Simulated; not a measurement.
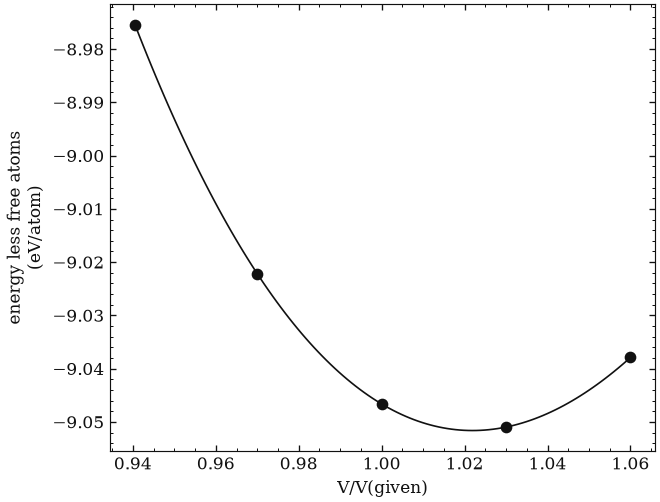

Plotted: energy less free atoms against V/V(given).

Computed with an electronic-structure code: periodic Kohn-Sham DFT of a crystal at fixed atoms, scaled to the stated factor times the given cell; pressure positive in compression, energy less spherical unpolarised free atoms. Level: PBE.

For which of these solids was it computed?
A. Hf, Im-3m (No. 229), 22.3 Å³/atom
B. HfRu, Pm-3m (No. 221), 16.8 Å³/atom
C. LaAg, Pm-3m (No. 221), 26.6 Å³/atom

Answer. B, HfRu: energy less free atoms from −9.0510 eV/atom to −8.9754 eV/atom, V0 17.14 Å³/atom, B0 196 GPa. The others give: Hf, energy less free atoms from −7.1652 eV/atom to −7.1383 eV/atom, V0 22.32 Å³/atom, B0 99.3 GPa; LaAg, energy less free atoms from −4.0595 eV/atom to −4.0150 eV/atom.

For Hf, limits of the calculation: no spin-orbit coupling on heavy atoms.

For HfRu, limits of the calculation: no spin-orbit coupling on heavy atoms.

For LaAg, limits of the calculation: no spin-orbit coupling on heavy atoms; the volumes run don't bracket the minimum of the energy, so any equilibrium value is extrapolated.

Run times: 15 timed runs behind this took 13 to 44 s of wall time each (median 16 s), on one thread (processor not recorded). The program was a development build.
